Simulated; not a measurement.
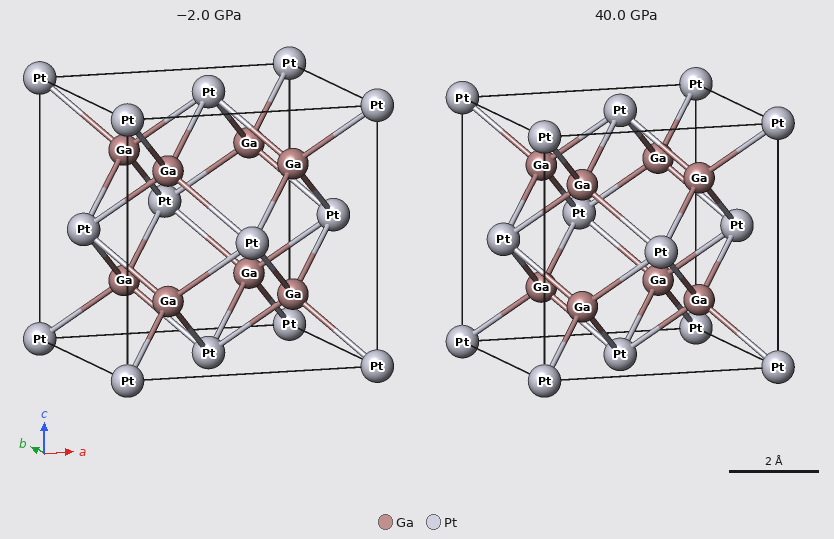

Solid Ga$_{2}$Pt (set up in Fm-3m), relaxed (cell and atoms) at several target pressures. The picture shows the first and the last member. Style: ball-and-stick. Shown: the conventional cell (4 times the calculation's cell), slightly off an axis. Lengths and directions refer to the drawn axes.

Computed with an electronic-structure code: DFT r2SCAN, scalar-relativistic, plane waves, PAW. (plane-wave cutoff 500 eV; k-point mesh 12 × 12 × 12 at −2.0 to 20.0, 14 × 14 × 14 at 40.0 GPa; occupations gaussian; smearing width 0.1 eV; no spin polarisation; cell and atoms relaxed; force threshold 0.008 eV/Å)

| pressure (GPa) | volume (Å³/atom) | a (Å) |
| --- | --- | --- |
| −2.0 | 17.677 | 5.964 |
| 0.0 | 17.407 | 5.933 |
| 2.0 | 17.159 | 5.905 |
| 5.0 | 16.829 | 5.867 |
| 10.0 | 16.340 | 5.810 |
| 20.0 | ? | ? |
| 40.0 | 14.446 | 5.576 |

Q: Fill in the missing row.

A: Murnaghan's form V = V₀(1 + B′P/B₀)^(−1/B′), with V₀ = 17.407 Å³ from the row at zero pressure, fits the other rows with B₀ = 136 GPa and B′ = 4.55 (largest miss 0.004 Å³). At 20.0 GPa it gives 17.407 × (1 + 4.55 × 20.0/136)^(−1/4.55) = 15.553 Å³ per atom. The calculation gives 15.566 Å³/atom (a = 5.716 Å). The estimate is 0.013 Å³/atom too low. From the first member to the last: Ga–Pt 2.582 → 2.414 Å.

The whole series:

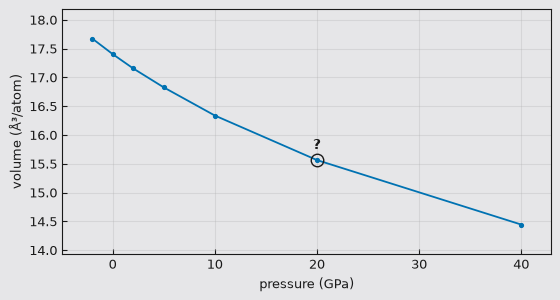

Whether another phase lies lower wasn't checked.

Timing: 7 of the runs behind this (inputs of 3 atoms) took 25 to 68 s of wall time each (median 49 s), on 1 to 2 threads of Arm Neoverse V1 or Intel Xeon Platinum 8259CL (Skylake/Cascade Lake). For example: r2SCAN cell relaxation, 25 s on 2 threads. The hosts were shared, so the times are rough. The program was a development build.
